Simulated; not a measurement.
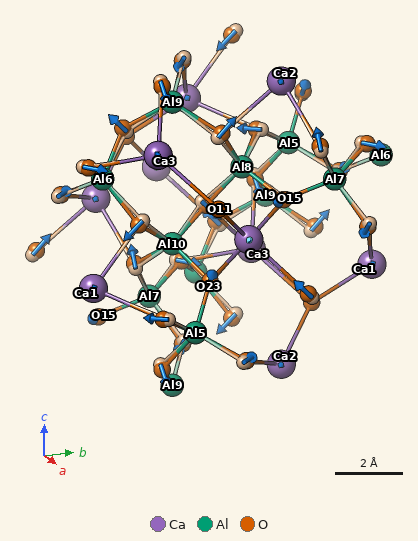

This is a relaxation of a crystal of Ca$_{4}$Al$_{6}$O$_{13}$ (set up in I-43m). The starting structure is drawn faded, the final one solid; blue arrows show the displacements, 5 times their true length.

The picture is a ball-and-stick view of the atoms within 5.8 Å of the atom that moves most (axes of the conventional cell (2 times the calculation's cell)), seen slightly off an axis. Lengths and directions refer to the drawn axes.

These are results of DFT, PBE, plane-wave PAW, default files, scalar-relativistic, not measurements.

The input:
```yaml
crystal:
  lattice:
    - [-4.43, 4.43, 4.43]
    - [4.43, -4.43, 4.43]
    - [4.43, 4.43, -4.43]
  atoms:
    - { symbol: Ca, position: [0.32, 0.32, 0.32] }
    - { symbol: Ca, position: [0.68, 0.0, 0.0] }
    - { symbol: Ca, position: [0.0, 0.0, 0.68] }
    - { symbol: Ca, position: [0.0, 0.68, 0.0] }
    - { symbol: Al, position: [0.5, 0.25, 0.75] }
    - { symbol: Al, position: [0.75, 0.5, 0.25] }
    - { symbol: Al, position: [0.5, 0.75, 0.25] }
    - { symbol: Al, position: [0.25, 0.5, 0.75] }
    - { symbol: Al, position: [0.25, 0.75, 0.5] }
    - { symbol: Al, position: [0.75, 0.25, 0.5] }
    - { symbol: O, position: [0.0, 0.0, 0.0] }
    - { symbol: O, position: [0.452, 0.452, 0.73] }
    - { symbol: O, position: [0.548, 0.278, 0.0] }
    - { symbol: O, position: [0.722, 0.722, 0.27] }
    - { symbol: O, position: [0.278, 0.548, 0.0] }
    - { symbol: O, position: [0.73, 0.452, 0.452] }
    - { symbol: O, position: [0.0, 0.548, 0.278] }
    - { symbol: O, position: [0.27, 0.722, 0.722] }
    - { symbol: O, position: [0.0, 0.278, 0.548] }
    - { symbol: O, position: [0.548, 0.0, 0.278] }
    - { symbol: O, position: [0.452, 0.73, 0.452] }
    - { symbol: O, position: [0.278, 0.0, 0.548] }
    - { symbol: O, position: [0.722, 0.27, 0.722] }
kpoints:
  mp_grid: { grid: [4, 4, 4] }
scf:
  occupations: { method: fermi_dirac, width: 0.02 }
hamiltonian:
  xc: pbe
  pseudopotentials: { kind: paw }
output:
  forces: true
  stress: true
  populations: true
  efg:
    quadrupole_moments_barn: { Ca: -0.0408, Al: 0.1466, O: -0.02558 }
    contact_densities: true
  write_density: true
  write_potential: true
  elf: true
  volumetric_format: npy
relax:
  f_tol: 0.02
  max_steps: 60
```

Run as
```bash
dft run input.yaml --threads 1 --pin off --max-ram 2560MiB --backend cpu --events-out ev --progress --plain --runs-dir out
```

Q: Atoms of which element are displaced furthest, and by how much?

A: Oxygen: up to 0.18 Å, against 0.04 Å for calcium.

Q: What did the optimiser do to the structure, and how much energy did it gain?

A: The energy falls by 1.056 eV per cell of the calculation in 5 geometry steps. The largest force component goes from 0.71 to 0.00078 eV/Å. The largest moves, 0.18 Å, are those of 12 atoms (O12, O13, O14, O15 and others). O19 goes along [0 1 −1]. Largest moves by element: O 0.18 Å, Ca 0.04 Å. Al stays in place. The cell stays as it was. Some distances before and after: Ca1–O12 2.649 → 2.456 Å, Ca1–O11 2.455 → 2.497 Å, Al10–O16 1.750 → 1.767 Å. Among the angles between lasting bonds that change: O12–Al8–O15 108.8° → 119.1°, Ca3–O19–Al8 100.2° → 106.4°, O12–Al8–O18 109.8° → 104.9°. The space group stays I-43m (No. 217).

A run of the calculation behind this (23 atoms in its input) took 65 s (wall time) on one thread of Intel Xeon 6975P-C (Granite Rapids). The host was shared, and the program was a development build.
